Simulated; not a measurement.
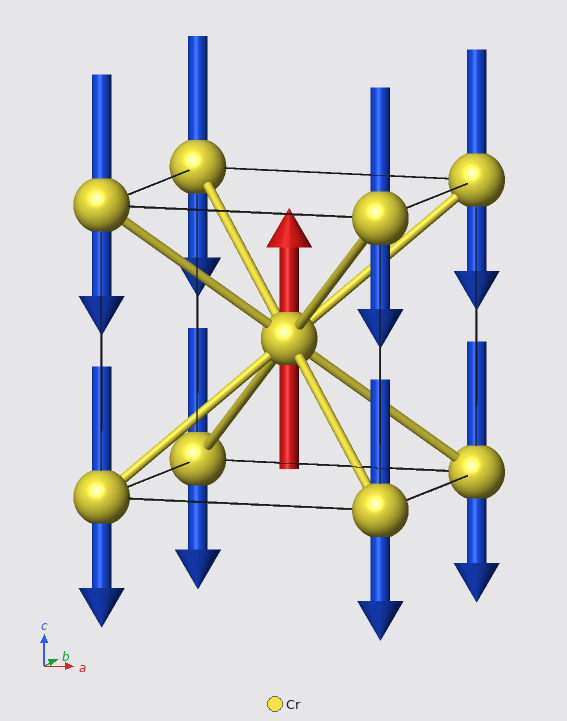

Shown here is a ball-and-stick view of the crystal, taken slightly off an axis. The simulation cell is outlined; an atom on or near a face, edge or corner is repeated at each equivalent position. Arrows are the site magnetic moments above 0.25 μB; longer means larger, and red and blue are up and down (without spin-orbit coupling the axis itself is arbitrary).

This is the state reached for Cr. Computational set-up: DFT PBE, scalar-relativistic, plane waves, PAW, a plane-wave cutoff of 420 eV, k-mesh 14×14×14, Gaussian smearing of 0.1 eV, collinear spins.

What is the magnetic arrangement?

Antiferromagnetic (within this cell). Site moments: 1 Cr +1.0 μB and 1 Cr −1.0 μB. The net spin moment of the whole cell is 0.0 μB.

It goes back to a structure listed in the Materials Project. A relaxation with the program, DFT PBE, scalar-relativistic, plane waves, PAW gave the geometry drawn.

Run time: a run of the PBE cell relaxation behind this (2 atoms in its input) took 10 s of wall time on one thread of Intel Xeon 6975P-C (Granite Rapids). The host was shared, so the time is rough. The program was a development build.
